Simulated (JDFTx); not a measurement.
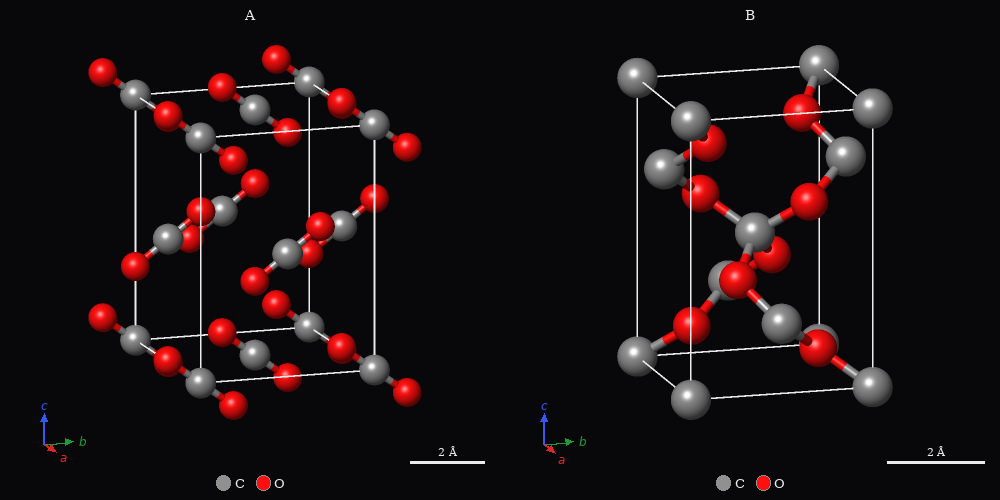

Two structures of CO₂, each relaxed (cell and atoms) at zero pressure; conventional cells in solid outline, small ones repeated, each panel with its own scale. Alike in all runs: JDFTx 1.7.0 (patched build); functional PBEsol; potentials PseudoDojo-SR-PBEsol-0.4.1-standard with smoothed tails; cutoff 1143 eV; occupations fermi-dirac, width 0.05 eV; no spin polarisation; no spin-orbit coupling.

Name the structure in each panel.

Answer. A: 12 atoms a cell on a base-centred orthorhombic lattice, Cmce; B: 12 atoms a cell on a body-centred tetragonal lattice, I-42d.

Rank them by energy, lowest first.

Answer. A, then B (+299 meV/atom), static energies at zero smearing.

Could pressure favour another of these structures?

Answer. B is denser (7.6 against 15.5 Å³/atom), so pressure favours it. Setting PΔV equal to ΔE at fixed volumes gives a first estimate of 6 GPa for the crossing; compression of both forms, other phases and heat would move it.

Collect the results in a table.

Answer.
| panel | space group | E − E(lowest) (meV/atom) | volume (Å³/atom) | gap (eV) |
| --- | --- | --- | --- | --- |
| A | Cmce | 0 | 15.5 | 6.60 |
| B | I-42d | 299 | 7.6 | 7.67 |

The starts are database entries or structure types tried for this composition, and the most stable form need not be among them. Gaps are the least found among the computed k-points; where the band edges lie elsewhere, the true gap is smaller, at times by an eV.

Caveat: semilocal functionals give gaps below the measured ones.

Run times: of two timed runs behind this (PBEsol cell relaxation; inputs of 6 atoms), the shorter took 16 min of wall time and the longer 54 min, on 2 threads of Arm Neoverse V2 or Intel Xeon at 2.5 GHz (Skylake/Cascade Lake). Launch command: `jdftx -c 2 -i CO2.in -o CO2.out`. The hosts were shared with other jobs, which can slow a run.
